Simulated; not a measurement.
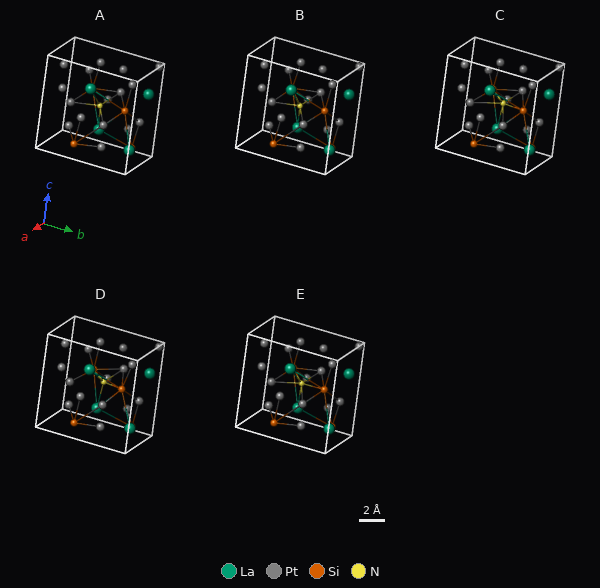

5 geometries from one relaxation of a defect cell of composition La₄Si₄Pt₁₂N, in shuffled order. A ball-and-stick model of the cell of the calculation (origin shifted), seen slightly off an axis.

Atoms near the defect were shaken at random by about 0.05 Å in each direction, so part of the fall in energy undoes that.

Method: DFT PBE, scalar-relativistic, plane waves, PAW. Settings: plane-wave cutoff 420 eV; k-point mesh 4 × 4 × 4; occupations gaussian; smearing width 0.05 eV; mesh shifted by (0.5, 0.5, 0.5); no spin polarisation; atoms relaxed in a fixed cell; force threshold 0.03 eV/Å; at most 40 steps.

> Put them in the order of the run, from the start to the converged end.

B, A, E, C, D. They are steps 0, 1, 2, 3, 8, at +1.001 eV per cell of the calculation, +0.417 eV per cell of the calculation, +0.316 eV per cell of the calculation, +0.133 eV per cell of the calculation relative to the last. Over 7 accepted moves (8 points after the start) the energy falls by 1.001 eV per cell of the calculation. Largest force component: 2.6 eV/Å at the start, 0.027 eV/Å at the end. 1 step only repeated the SCF at the same geometry. The N atom moves most: 0.41 Å roughly along [0 1 1]. Largest moves by element: N 0.41 Å, Pt 0.37 Å, Si 0.30 Å, La 0.18 Å. The cell doesn't change. Some distances before and after: N–Si 2.330 → 1.898 Å, N–Pt 2.435 → 2.864 Å, N–Si 2.286 → 1.898 Å, N–Pt 2.479 → 2.864 Å. Among the angles between lasting bonds that change: La–N–La 149.6° → 124.4°, Si–Pt–Si 117.7° → 94.1°, La–N–Pt 103.5° → 117.8°.

Limits of the set-up: the cell has an odd number of electrons but was run without spin polarisation; the periodic images lie only 8.1 Å apart, so the values are limited by the cell's size.

Cost: the PBE relaxation behind this (21 atoms in its input) took 4.7 min (wall time) on 8 threads of Intel Xeon Platinum 8488C (Sapphire Rapids), with a peak memory of 3.4 GiB. Command: `dft run input.yaml --threads 8 --pin off --max-ram 14336MiB --backend cpu --events-out ev --progress --plain --runs-dir out`. The host was shared, so the time is rough. The program was a development build.
